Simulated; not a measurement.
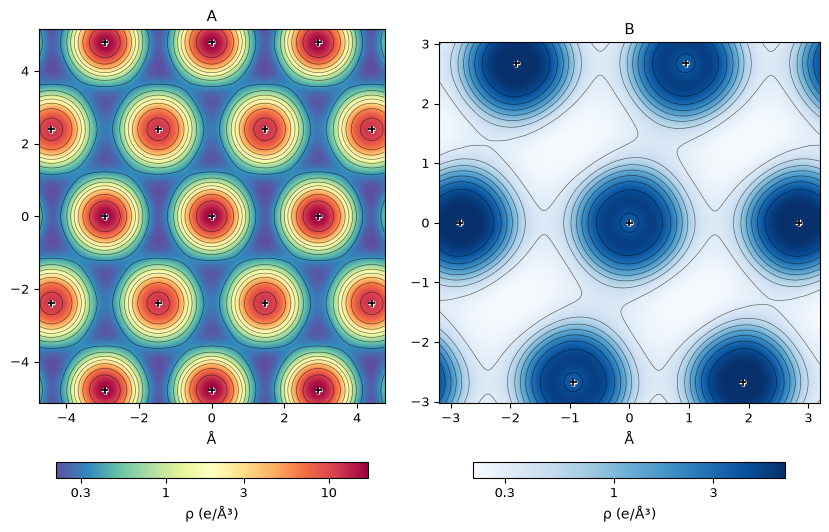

The valence charge density (pseudo) of 2 systems, each on a plane through atoms (crosses mark nuclei in the plane).

All numbers below come from DFT LDA, scalar-relativistic, plane waves, PAW.

System 1: MoW, the (111) plane of the conventional cell. Space group Cmmm; a structure from a database of computed crystals, not necessarily the ambient phase; changed on purpose from its base cell (functional LDA, strained and moved within the space group); computed pressure about −33 GPa in this cell; computed without spin polarisation.

System 2: HgPt, the (011̄) plane of the conventional cell. Space group P4/mmm; changed on purpose from its base cell (functional LDA, strained and moved within the space group); computed pressure about 5 GPa in this cell.

```yaml
crystal:
  lattice:
    - [2.93823, 0.00000, 0.00000]
    - [0.00000, 2.93823, 0.00000]
    - [0.00000, 0.00000, 3.78281]
  atoms:
    - { symbol: Hg, position: [0.00000, 0.00000, 0.00000] }
    - { symbol: Pt, position: [0.50000, 0.50000, 0.50000] }
```

Question: Match each panel to its system.

Answer: Panel A is system 2, HgPt: the plane holds Hg and Pt. Hg–Pt (2.81 Å): ρ at the midpoint is about 0.34 e/Å³. Panel B is system 1, MoW: the plane holds Mo and W. Mo–Mo (2.83 Å): ρ is about 0.32 e/Å³ halfway.

Run times: of two timed runs behind this (LDA single point; inputs of 2 atoms), the shorter took 32 s of wall time and the longer 33 s, on one thread (processor not recorded). Launch command: `dft run input.yaml --threads 1 --pin off --max-ram 1331MiB --backend cpu --events-out ev --progress --plain --runs-dir out`. The program was a development build.
